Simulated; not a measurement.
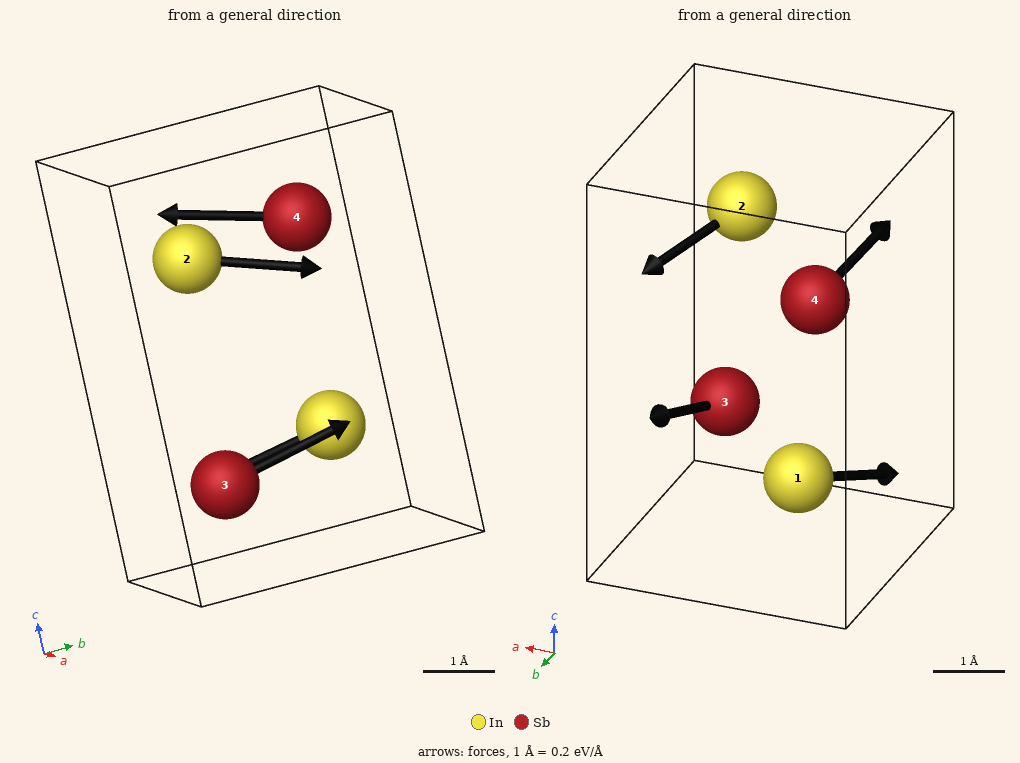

Drawn in the spheres-only manner and seen from two general directions. The frame is the simulation cell; atoms at its boundary are shown with their periodic copies. The arrows are the computed forces on the atoms.

System: InSb. Calculation details: DFT PBEsol, scalar-relativistic, plane waves, PAW; a cutoff energy of 420 eV, Brillouin-zone sampling on a 10×8×6 mesh, Gaussian smearing of 0.1 eV, no spin polarisation.

### Would an optimiser stop at this geometry?

No. The atoms still feel forces of up to about 0.31 eV/Å, far above a usual threshold of 0.01 to 0.03 eV/Å.

### Give the mean magnitude of the force by element.

Mean magnitudes: about In 0.3 eV/Å, Sb 0.31 eV/Å.

Provenance: a structure listed in the Materials Project. The cell was then strained or its atoms displaced on purpose. It was run through an electronic-structure code as a DFT input.

The PBEsol single point behind this (4 atoms in its input) took 64 s of wall time on one thread (processor not recorded). Command: `dft run input.yaml --threads 1 --pin off --max-ram 1331MiB --backend cpu --events-out ev --progress --plain --runs-dir out`. The program was a development build.
